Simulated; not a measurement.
## What a change does: single-point calculation on HgAs2O6

System: HgAs2O6 (P-31m, 9 atoms in the cell).
Method of run 1: DFT, PBE, dispersion d4, plane waves, PAW, no spin polarisation.

The structure derives from an entry of the Crystallography Open Database. Text and figures count atoms from 1; the logs count them from 0 in places.

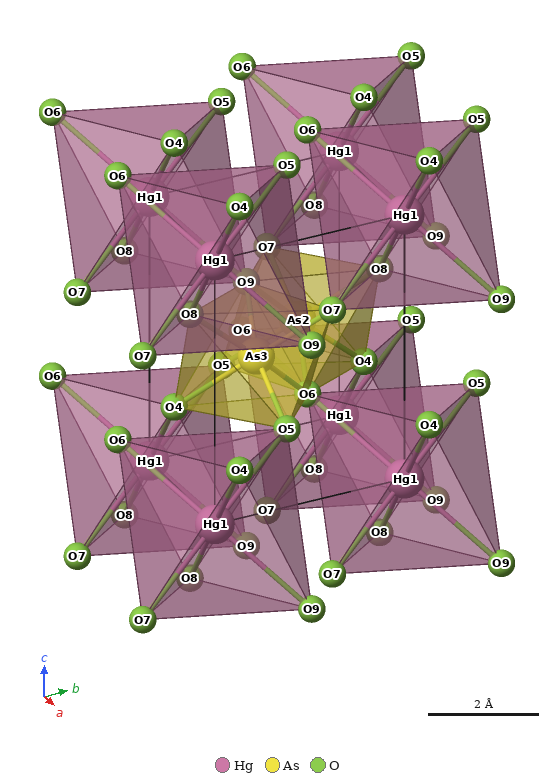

Fig. 1: The structure (polyhedral view of the cell of the calculation, seen slightly off an axis; polyhedra are completed across the faces of the cell; atoms are numbered from 1 in the order of the input).

**Input, run 1**
```yaml
crystal:
  lattice:
    - [4.84987, 0.0, 0.0]
    - [-2.424935, 4.200114, 0.0]
    - [0.0, 0.0, 4.984961]
  atoms:
    - { symbol: Hg, position: [0.0, 0.0, 0.0] }
    - { symbol: As, position: [0.3333, 0.6667, 0.5] }
    - { symbol: As, position: [0.6667, 0.3333, 0.5] }
    - { symbol: O, position: [0.38, 0.0, 0.2955] }
    - { symbol: O, position: [0.0, 0.38, 0.2955] }
    - { symbol: O, position: [0.62, 0.62, 0.2955] }
    - { symbol: O, position: [0.0, 0.62, 0.7045] }
    - { symbol: O, position: [0.62, 0.0, 0.7045] }
    - { symbol: O, position: [0.38, 0.38, 0.7045] }
  symmetry: { tolerance: 0.0003 }
kpoints:
  mp_grid: { grid: [4, 4, 4], shift: [0, 0, 0] }
magnetization:
  spin_polarized: false
scf:
  occupations: { method: fermi_dirac, width: 0.1438 }
hamiltonian:
  pseudopotentials: { kind: paw }
  xc: pbe
  dispersion: d4
basis:
  ecutwfc: 420
output:
  forces: true
  stress: true
  eigenvalues: true
```

Command:
```bash
dft run input.yaml --threads 1 --pin off --max-ram 2560MiB --backend cpu --events-out ev --progress --plain --runs-dir out
```

Hardware: 1 thread of Arm Neoverse V1, 24 GiB of memory available, shared host.

**Output, shortened to warnings, some set-up lines, iterations and results (run 1)**
```
Warning: the atoms were moved onto the symmetric positions of the space group found under crystal.symmetry.tolerance 3.0e-4 (fractional; no operation is sought that the atoms, as they stand in a round, miss by more than twice it, and no atom is moved by as much as it), and the run uses the moved positions. Before a round's move an operation carried an atom to 4.85e-4 Å from where it should land, …
Basis set: ecut = 420 eV, 1979 PW (Γ), exchange–correlation on 72×72×72 points (8 copies of the dense FFT grid, shifted against one another)
Symmetry: 12 space group operations
k-points: 13 of 64
Initial density: superposition of atomic densities (neutral atoms: chi_scale 0, normalization atom), corrected by the library's trained network
[...]
SCF iter   1: F=—  HF=-26926.448224 eV  |F-HF|=—  |Δ(HF+E_count)|=         —  Δρ=1.97e-3  dr2=1.51e-3  ethr=1.77e-3  ⟨swp⟩=5.3  Hψ=2547  notcnv=0  defer=11
SCF iter   2: F=—  HF=-26926.450787 eV  |F-HF|=—  |Δ(HF+E_count)|=   2.56e-3  Δρ=9.89e-4  dr2=3.14e-4  ethr=1.75e-6  ⟨swp⟩=2.3  Hψ=1316  notcnv=0  defer=12
SCF iter   3: F=—  HF=-26926.451506 eV  |F-HF|=—  |Δ(HF+E_count)|=   7.18e-4  Δρ=3.58e-4  dr2=6.82e-5  ethr=3.65e-7  ⟨swp⟩=2.0  Hψ=928  notcnv=0  defer=12
SCF iter   4: F=—  HF=-26926.451649 eV  |F-HF|=—  |Δ(HF+E_count)|=   1.43e-4  Δρ=5.97e-5  dr2=4.79e-6  ethr=7.93e-8  ⟨swp⟩=2.0  Hψ=976  notcnv=0  defer=12
SCF iter   5: F=—  HF=-26926.451653 eV  |F-HF|=—  |Δ(HF+E_count)|=   3.72e-6  Δρ=3.15e-5  dr2=1.16e-6  ethr=5.57e-9  ⟨swp⟩=2.0  Hψ=1103  notcnv=0  defer=12
SCF iter   6: F=—  HF=-26926.451655 eV  |F-HF|=—  |Δ(HF+E_count)|=   1.64e-6  Δρ=8.82e-6  dr2=1.11e-7  ethr=1.35e-9  ⟨swp⟩=2.0  Hψ=1149  notcnv=0  defer=12
SCF iter   7: F=-26926.451655 eV  HF=-26926.451655 eV  |F-HF|=1.59e-8  |Δ(HF+E_count)|=   9.12e-8  Δρ=3.59e-6  dr2=1.50e-8  ethr=1.16e-10  ⟨swp⟩=9.7  Hψ=2690  notcnv=0
SCF 1 converged in 7 iterations: F = -26926.451655 eV  dr2 = 1.50e-8
SCF converged after 7 iterations
Free energy (F): -26926.451655 eV
Harris-Foulkes:  -26926.451655 eV  (|F-HF|=1.59e-8)
Internal energy: -26926.447715 eV  (E = F + TS)
E sigma→0 (E₀):  -26926.449685 eV
Entropy (-TS):   -0.003939 eV (-0.438 meV/atom)
Fermi energy:    10.159790 eV
--- Per-component energies (eV) ---
  E_band       = -906.151962
  E_kinetic    = 1871.317489
  E_local      = -8512.732564  (includes V_loc(G=0)·N_el)
  E_nonlocal   = -959.214233
  E_hartree    = 3948.271607
  E_xc         = -818.122484
  E_vxc        = -982.652812  (∫ρ·V_xc dr)
  E_paw        = -14581.989499  (= ΣΔE_a)
  E_vpaw       = -219.425658  (= ΣTr[D̂ρ^β])
  E_aug_tail   = 0.015815  (compensation charges beyond the density's cutoff)
  E_ewald      = -7871.670331
  E_disp       = -2.323515  (pairwise vdW)
  E_smearing   = -0.003939  (= −TS)
  E_closure    = 0.000000  (closes the sum)
  Σ components = -26926.451655   (vs F -26926.451655, Δ=0.00e0)
--- Forces (eV/Å), atoms counted from 1 ---
  atom   1  Hg     0.00000000    -0.00000000     0.00000000
  atom   2  As     0.00000000    -0.00000000    -0.00000000
  atom   3  As     0.00000000     0.00000000     0.00000000
  atom   4  O     -0.29007099    -0.00000000    -0.58561405
  atom   5  O      0.14503549    -0.25120885    -0.58561405
  atom   6  O      0.14503549     0.25120885    -0.58561405
  atom   7  O     -0.14503549     0.25120885     0.58561405
  atom   8  O      0.29007099     0.00000000     0.58561405
  atom   9  O     -0.14503549    -0.25120885     0.58561405
  max |Σ_I F_I| component: 2.22e-16 eV/Å
--- Stress (GPa, compression-positive) ---
        8.139142      -0.000000       0.000000
       -0.000000       8.139142       0.000000
       -0.000000       0.000000       7.634145
  P = ⅓ Tr σ = 7.9708 GPa (79.708 kbar)
```

The input of run 2 differs as follows (lines with − go, lines with + come):
```diff
-  symmetry: { tolerance: 0.0003 }
+  symmetry: { detect: false }
-  mp_grid: { grid: [4, 4, 4], shift: [0, 0, 0] }
+  mp_grid: { grid: [1, 1, 1], shift: [0, 0, 0] }
-  dispersion: d4
```

Predict how the results change.

The total energies belong to different models, so their difference says nothing on which is more stable or more accurate. The pressure goes from 7.97 to 7.21 GPa. The largest force goes from 0.654 to 1.636 eV/Å. The SCF takes 9 iterations against 7. The irreducible k-points go from 13 to 1.

**Output, shortened to warnings, some set-up lines, iterations and results (run 2)**
```
Basis set: ecut = 420 eV, 1979 PW (Γ), exchange–correlation on 72×72×72 points (8 copies of the dense FFT grid, shifted against one another)
Symmetry: 1 space group operations
k-points: 1
Initial density: superposition of atomic densities (neutral atoms: chi_scale 0, normalization atom), corrected by the library's trained network
[...]
SCF iter   1: F=—  HF=-26921.616978 eV  |F-HF|=—  |Δ(HF+E_count)|=         —  Δρ=1.88e-2  dr2=2.38e-1  ethr=1.77e-3  ⟨swp⟩=5.0  Hψ=192  notcnv=0  defer=4
SCF iter   2: F=—  HF=-26921.549989 eV  |F-HF|=—  |Δ(HF+E_count)|=   6.70e-2  Δρ=8.05e-3  dr2=3.40e-2  ethr=2.76e-4  ⟨swp⟩=2.0  Hψ=75  notcnv=0  defer=4
SCF iter   3: F=—  HF=-26921.542954 eV  |F-HF|=—  |Δ(HF+E_count)|=   7.03e-3  Δρ=3.01e-3  dr2=7.58e-3  ethr=3.96e-5  ⟨swp⟩=2.0  Hψ=88  notcnv=0  defer=4
SCF iter   4: F=—  HF=-26921.542251 eV  |F-HF|=—  |Δ(HF+E_count)|=   7.03e-4  Δρ=6.45e-4  dr2=5.67e-4  ethr=8.81e-6  ⟨swp⟩=2.0  Hψ=72  notcnv=0  defer=4
SCF iter   5: F=—  HF=-26921.542392 eV  |F-HF|=—  |Δ(HF+E_count)|=   1.41e-4  Δρ=2.65e-4  dr2=1.03e-4  ethr=6.59e-7  ⟨swp⟩=2.0  Hψ=86  notcnv=0  defer=4
SCF iter   6: F=—  HF=-26921.542421 eV  |F-HF|=—  |Δ(HF+E_count)|=   2.91e-5  Δρ=8.70e-5  dr2=9.63e-6  ethr=1.20e-7  ⟨swp⟩=2.0  Hψ=88  notcnv=0  defer=4
SCF iter   7: F=—  HF=-26921.542507 eV  |F-HF|=—  |Δ(HF+E_count)|=   8.54e-5  Δρ=3.11e-5  dr2=1.04e-6  ethr=1.12e-8  ⟨swp⟩=2.0  Hψ=71  notcnv=0  defer=4
SCF iter   8: F=—  HF=-26921.542507 eV  |F-HF|=—  |Δ(HF+E_count)|=   4.40e-7  Δρ=2.48e-5  dr2=4.89e-7  ethr=1.21e-9  ⟨swp⟩=2.0  Hψ=78  notcnv=0  defer=4
SCF iter   9: F=-26921.542507 eV  HF=-26921.542507 eV  |F-HF|=2.16e-8  |Δ(HF+E_count)|=   4.61e-8  Δρ=5.01e-6  dr2=1.97e-8  ethr=1.16e-10  ⟨swp⟩=10.0  Hψ=252  notcnv=0
SCF 1 converged in 9 iterations: F = -26921.542507 eV  dr2 = 1.97e-8
SCF converged after 9 iterations
Free energy (F): -26921.542507 eV
Harris-Foulkes:  -26921.542507 eV  (|F-HF|=2.16e-8)
Internal energy: -26921.526117 eV  (E = F + TS)
E sigma→0 (E₀):  -26921.534312 eV
Entropy (-TS):   -0.016391 eV (-1.821 meV/atom)
Fermi energy:    9.729507 eV
--- Per-component energies (eV) ---
  E_band       = -902.267748
  E_kinetic    = 1871.977759
  E_local      = -8514.967051  (includes V_loc(G=0)·N_el)
  E_nonlocal   = -955.747162
  E_hartree    = 3949.810655
  E_xc         = -814.664962
  E_vxc        = -978.397065  (∫ρ·V_xc dr)
  E_paw        = -14586.281253  (= ΣΔE_a)
  E_vpaw       = -224.773011  (= ΣTr[D̂ρ^β])
  E_aug_tail   = 0.016137  (compensation charges beyond the density's cutoff)
  E_ewald      = -7871.670238
  E_smearing   = -0.016391  (= −TS)
  E_closure    = -0.000000  (closes the sum)
  Σ components = -26921.542507   (vs F -26921.542507, Δ=0.00e0)
--- Forces (eV/Å), atoms counted from 1 ---
  atom   1  Hg     0.00000468     0.00000238    -0.00000037
  atom   2  As     0.01183972    -0.00682077    -0.00000002
  atom   3  As    -0.01183867     0.00682138     0.00000037
  atom   4  O     -1.60026083     0.00013802    -0.33982977
  atom   5  O      0.80024591    -1.38577078    -0.33980611
  atom   6  O      0.79945932     1.38468463    -0.33733357
  atom   7  O     -0.80024266     1.38577174     0.33980420
  atom   8  O      1.60026542    -0.00013652     0.33984708
  atom   9  O     -0.79945529    -1.38468159     0.33731754
  max |Σ_I F_I| component: 1.76e-5 eV/Å
--- Stress (GPa, compression-positive) ---
        7.742224       0.014308       0.004985
        0.014308       7.758623       0.008688
        0.004985       0.008687       6.124135
  P = ⅓ Tr σ = 7.2083 GPa (72.083 kbar)
```

**The two runs side by side**

```tsv
quantity	run 1	run 2
outcome	converged	converged
free energy per atom (eV)	−2991.8280	−2991.2825
energy per atom, smearing taken to zero (eV)	−2991.8277	−2991.2816
pressure (GPa)	7.97	7.21
largest force (eV/Å)	0.654	1.636
SCF iterations	7	9
irreducible k-points	13	1
plane waves at Γ	1979	1979
wall time (shared host)	5 s	1.2 s
```

For both runs: Spin–orbit coupling is left out, which matters for Hg. For run 1: Warnings: the structure was made exactly symmetric. The cell is under a pressure of 8.0 GPa at this level, so it is not at its volume of zero pressure. For run 2: These settings are looser than, or depart from, a standard set-up, so the numbers are not reference values for this system.
